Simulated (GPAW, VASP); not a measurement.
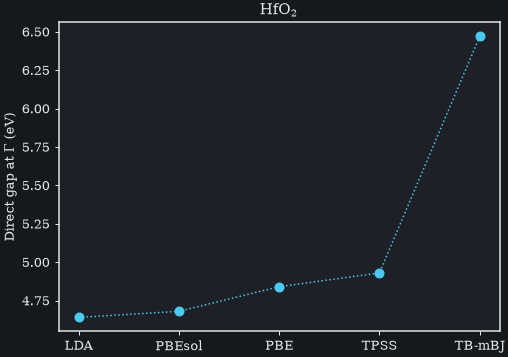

Direct gap at Γ, by several methods on one cell of HfO₂, space group P4_2/nmc, 6 atoms in the cell; a = 3.558 Å, c = 5.172 Å (tetragonal axes). All runs are without spin-orbit coupling and carry no moments. The smallest gap is indirect or lies off these points.

How do the methods rank at Γ?

From low to high: LDA 4.64, PBEsol 4.68, PBE 4.84, TPSS 4.93, TB-mBJ 6.47 eV. Too close to rank are LDA against PBEsol (different potentials) and PBE against TPSS (different programs, potentials and meshes).

| method | program | Γ (eV) |
| --- | --- | --- |
| LDA | VASP | 4.64 |
| PBEsol | VASP | 4.68 |
| PBE | VASP | 4.84 |
| TPSS | GPAW | 4.93 |
| TB-mBJ | VASP | 6.47 |

Settings. LDA: VASP PAW LDA potentials, release 64 (Hf_pv, O_s), 9×9×7 k mesh, 900 eV cutoff, Gaussian smearing of 0.05 eV (VASP 6.6.1). PBEsol: VASP PAW PBE potentials, release 64 (Hf, O), 9×9×7 k mesh, 900 eV cutoff, Gaussian smearing of 0.05 eV (VASP 6.6.1). PBE: VASP PAW PBE potentials, release 64 (Hf_pv, O), 11×11×8 k mesh, 800 eV cutoff, Gaussian smearing of 0.01 eV (VASP). TPSS: GPAW PAW data sets (gpaw-data 1.2.1), 7×7×5 k mesh, 800 eV cutoff, Fermi-Dirac smearing of 0.05 eV (GPAW 26.7.0). TB-mBJ: VASP PAW PBE potentials, release 64 (Hf_pv, O), 8×8×6 k mesh, 520 eV cutoff, Gaussian smearing of 0.02 eV (VASP).

These are five of the 10 methods that were run on this cell. Runs that lie over 0.07 eV from the median of the programs for their method weren't drawn. The runs come from different programs and meshes, which adds differences of its own. Spin-orbit coupling is left out, which matters for Hf. The usual form of HfO2 is monoclinic. LDA, GGA and most meta-GGA functionals understate gaps. PBEsol, TPSS and TB-mBJ: the PAW data sets were made with another functional. TB-mBJ: this is a model potential built to give gaps, with no total energy. Over all k points computed the smallest gap is 4.55 eV in LDA, 4.60 eV in PBEsol, 4.76 eV in PBE, 4.85 eV in TPSS and 6.41 eV in TB-mBJ, and a mesh with an odd division can miss a smaller one.

Wall times: TPSS single point in GPAW, 5.7 min on one thread. Between them, the runs used 1 to 2 threads or MPI ranks of various AMD EPYC and Intel Xeon processors. The times give a sense of scale, and aren't a controlled comparison. The hosts were shared, so the times are rough.
